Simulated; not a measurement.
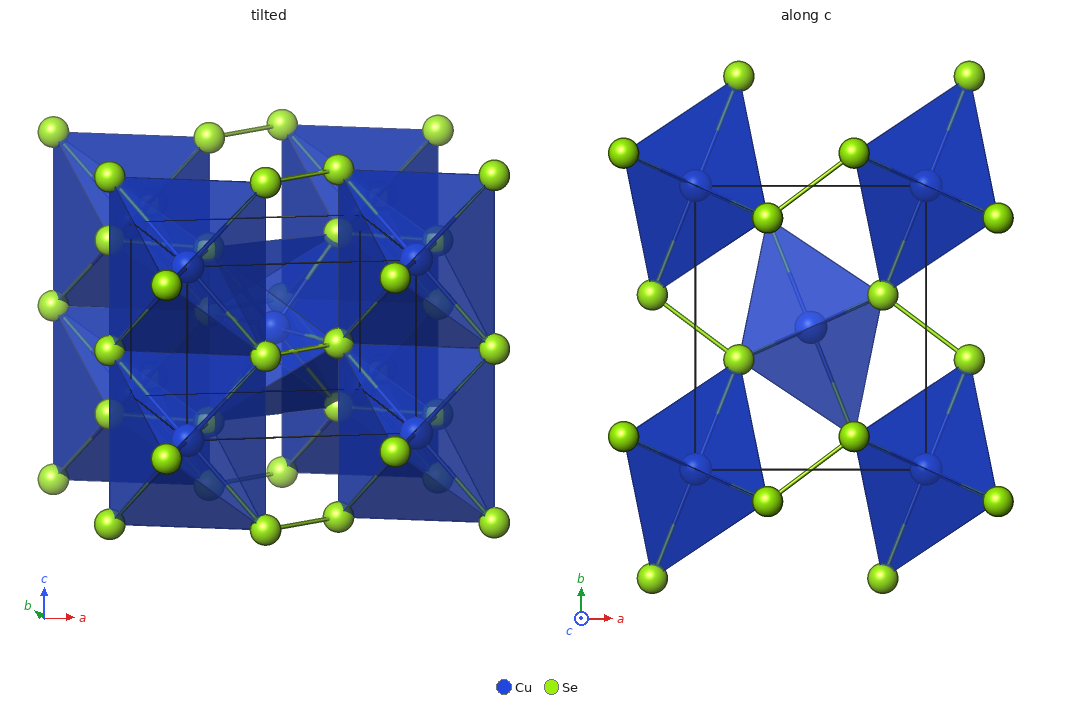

This polyhedral model is shown slightly off an axis and along the c axis. Atoms at the boundary of the conventional unit cell (the box) are drawn once for each face, edge or corner they touch. Some neighbours outside the box are added. Cell: a = 5.06 Å, b = 6.22 Å, c = 3.81 Å, α = 90.00°, β = 90.00°, γ = 90.00°.

The structure was taken from a measured structure from the Crystallography Open Database. Earlier steps of the study may have refined or changed the cell and positions. It was the input of a calculation with the program.

Question: What is this?

Answer: The compound is CuSe2. It is primitive orthorhombic, space group Pnnm (No. 58). With Z = 2, the cell contains 2 Cu, 4 Se. The polyhedra are CuSe6 octahedra; they share corners and edges. Cu is coordinated by six Se in an octahedral arrangement at about 2.6 Å. Se is coordinated by three Cu and one Se in a distorted tetrahedral arrangement (about 2.6 Å to Cu, 2.4 Å to Se). The bonds build a three-dimensional framework.

Level of theory and settings: DFT PBE, scalar-relativistic, plane waves, PAW, wavefunction cutoff 420 eV, 8×6×10 k-points, Gaussian smearing of 0.1 eV, no spin polarisation.

Question: What is the electronic character?

Answer: No gap: in this calculation bands cross the Fermi level.

Question: How are the electrons shared out in a Bader analysis?

Answer: Cu +0.45 e; Se -0.22 e.

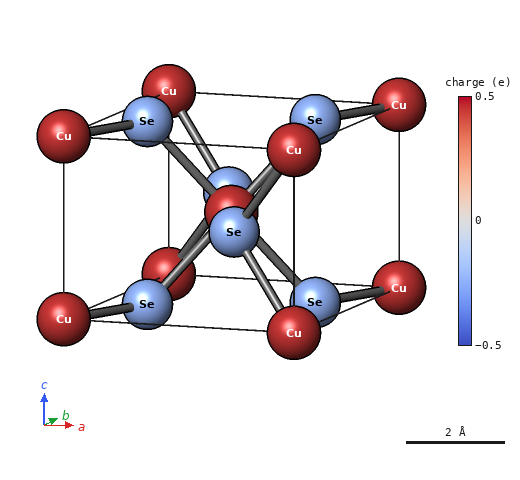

The atoms coloured by those charges. The run's cell of 6 atoms is drawn.

Question: Can this geometry be taken as optimised?

Answer: Yes. All forces vanish to within 0.01 eV/Å. The pressure is 0.0 GPa, close to zero.

Cost: the PBE single point behind this (6 atoms in its input) took 4.2 min (wall time) on one thread of Arm Neoverse V1. Command: `dft run input.yaml --threads 1 --pin off --max-ram 2560MiB --backend cpu --events-out ev --progress --plain --runs-dir out`. The host was shared, and the program was a development build.
